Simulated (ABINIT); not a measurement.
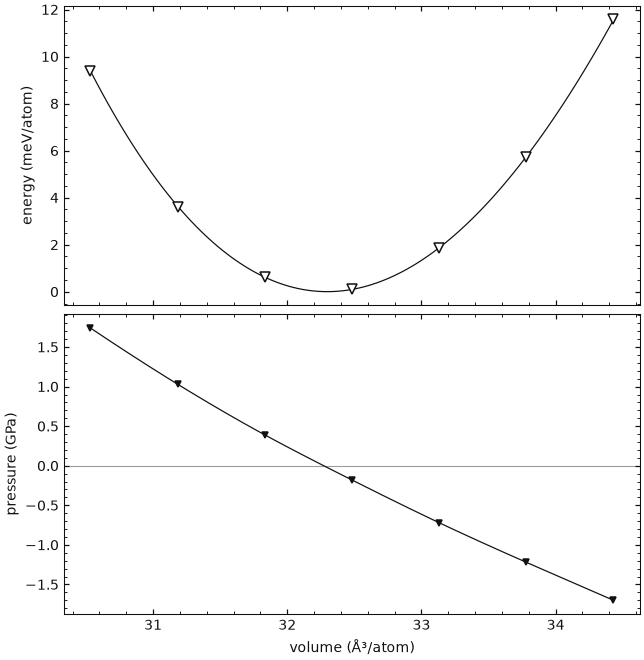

The figure shows the energy and pressure against volume for Tb, space group Im-3m (No. 229).

Cell as given: a = 3.481 Å, b = 3.481 Å, c = 3.481 Å, α = 109.47°, β = 109.47°, γ = 109.47°; 1 atom.

How it was computed, with ABINIT 10.8.3: plane-wave DFT, collinear spins; energies at scaled volumes of the given cell, shape and fractions fixed, counted from the fit's minimum, third-order Birch-Murnaghan fit. Level: PBE, collinear spin.

- k mesh: 9×9×9
- occupations: Fermi–Dirac
- smearing width: 0.05 eV
- potentials: JTH PAW PBE v2.0
- wave cutoff: 680.3 eV
- program settings: ecut fine grid 1278.94 eV

Give the values behind the plot as a table.

| volume (Å³/atom) | energy (meV/atom) | pressure (GPa) |
| --- | --- | --- |
| 30.53 | 9.40 | 1.74 |
| 31.18 | 3.60 | 1.03 |
| 31.83 | 0.64 | 0.39 |
| 32.48 | 0.11 | −0.18 |
| 33.13 | 1.86 | −0.72 |
| 33.78 | 5.73 | −1.22 |
| 34.43 | 11.58 | −1.70 |

Keep in mind: may lie on a higher state; pressures at fixed basis lie under the slope of the energies.

The PBE equation of state behind this needed 12 min on one thread of Intel Xeon Platinum 8488C (Sapphire Rapids). Command: `abinit run.abi > log 2>&1`. The host was shared, so the time is rough.
